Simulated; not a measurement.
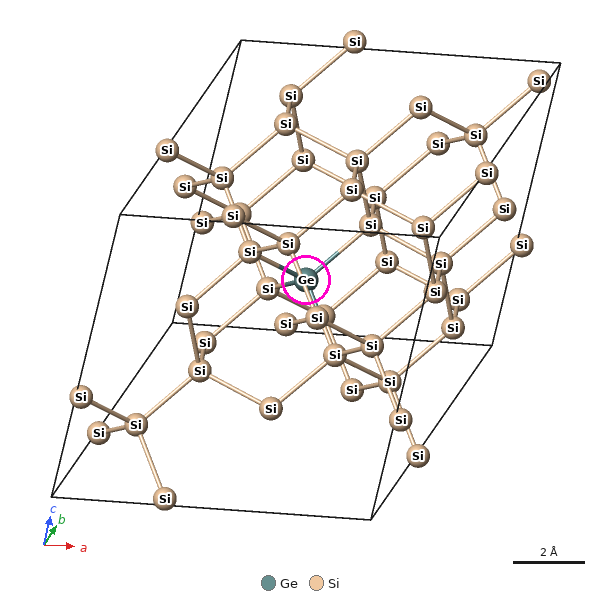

This ball-and-stick model is shown from a general direction. The frame is the supercell; atoms at its boundary are shown with their periodic copies. The host is Si, in a cell of 36 sites, and the cell is neutral. A ring marks the defect's site.

What imperfection does the supercell contain?

Germanium on a silicon site (a substitutional impurity). It is bonded to four Si in a tetrahedral arrangement at about 2.4 Å.

The atoms were relaxed in the host's cell with DFT PBE, scalar-relativistic, plane waves, PAW.

Cost: the PBE relaxation behind this (36 atoms in its input) took 1.7 min of wall time on 4 threads of AMD EPYC 7R43 (Zen 3), with a peak memory of 1.8 GiB. The machine was shared, and the program was a development build.
